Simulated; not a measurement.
The structure in question:

```yaml
crystal:
  lattice:
    - [3.95567, 0.00000, 0.00000]
    - [0.00000, 3.95567, 0.00000]
    - [0.00000, 0.00000, 14.86701]
  atoms:
    - { symbol: Ti, position: [0.00000, 0.00000, 0.73168] }
    - { symbol: Ti, position: [0.00000, 0.00000, 0.19954] }
    - { symbol: Ti, position: [0.00000, 0.00000, 0.46561] }
    - { symbol: Al, position: [0.50000, 0.00000, 0.06650] }
    - { symbol: Al, position: [0.50000, 0.00000, 0.33257] }
    - { symbol: Al, position: [0.50000, 0.00000, 0.59864] }
    - { symbol: Al, position: [0.00000, 0.50000, 0.06650] }
    - { symbol: Al, position: [0.00000, 0.50000, 0.33257] }
    - { symbol: Al, position: [0.00000, 0.50000, 0.59864] }
    - { symbol: Al, position: [0.50000, 0.50000, 0.73168] }
    - { symbol: Al, position: [0.50000, 0.50000, 0.19954] }
    - { symbol: Al, position: [0.50000, 0.50000, 0.46561] }
```

Question: Summarise the structure in words.

Answer: Chemical formula TiAl3. Its lattice is primitive tetragonal, its space group P4mm (No. 99). Cell content 3 Ti, 9 Al; Z = 3. Ti takes three kinds of site: 1a with eight Al at 2.80 Å; 1a with twelve Al in a cuboctahedral arrangement at 2.80 Å; 1a with twelve Al in a cuboctahedral arrangement at 2.80 Å. Taking every contact within bonding distance, one finds Al 8 to 12 (mean 10.7). The contacts within bonding distance build TiAl3 layers parallel to (001).

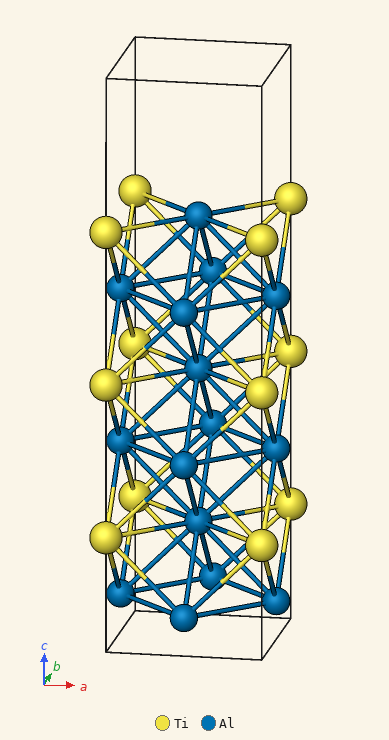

A ball-and-stick rendering, viewed slightly off an axis. Lines trace the edges of the conventional unit cell. Colours: titanium yellow, aluminium blue.

The cell started as a structure listed in the Materials Project. The crystal was then opened or pressed together across a cut. It was the input of a calculation with the program.

At this level of theory the run's own cell isn't at rest (forces up to 1.0 eV/Å), so its distances can differ from those at equilibrium, the more so the softer the solid.

Cost: the r2SCAN single point behind this (12 atoms in its input) took 69 s on 2 threads of Intel Xeon Platinum 8259CL (Skylake/Cascade Lake), with a peak memory of 1.4 GiB. Launch command: `dft run input.yaml --threads 2 --pin off --max-ram 5120MiB --backend cpu --events-out ev --progress --plain --runs-dir out`. The host was shared with other jobs. The program was a development build.
